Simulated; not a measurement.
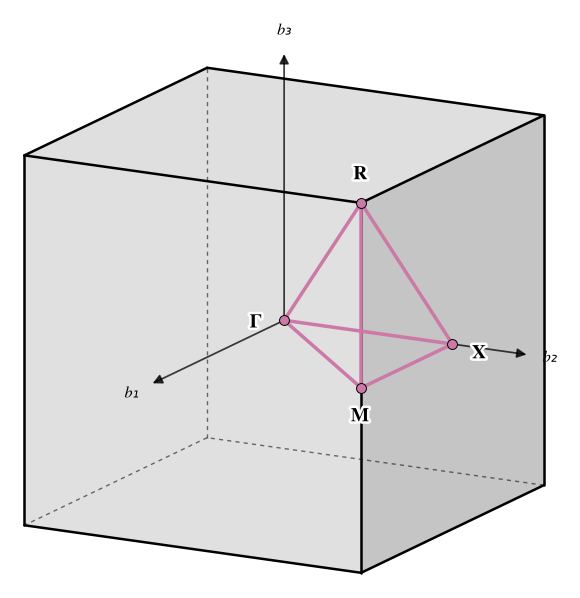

Crystal: AlRu, the end point of a relaxation with DFT PBE, scalar-relativistic, plane waves, PAW; the starting structure was generated, so it need not be a known form of this composition. The figure shows the first Brillouin zone with its special points and a band path. The drawing is computed from the coordinates (standard cell, symmetry found to 0.002 Å).

Labels and path follow the convention of Hinuma et al. (2017), as computed by seekpath; the arrows show the directions of the reciprocal primitive vectors b₁, b₂, b₃.

Q: Name the Bravais lattice of the crystal.

A: A simple cubic lattice (cP; extended symbol cP2). The zone is a cube: 6 faces (6 with 4 edges), 12 edges, 8 vertices.

Q: Write the standard path through the labelled points.

A: Γ–X–M–Γ–R–X | R–M

Run time: the PBE cell relaxation behind this (2 atoms in its input) needed 7.8 s of wall time on one thread (processor not recorded). The program was a development build.
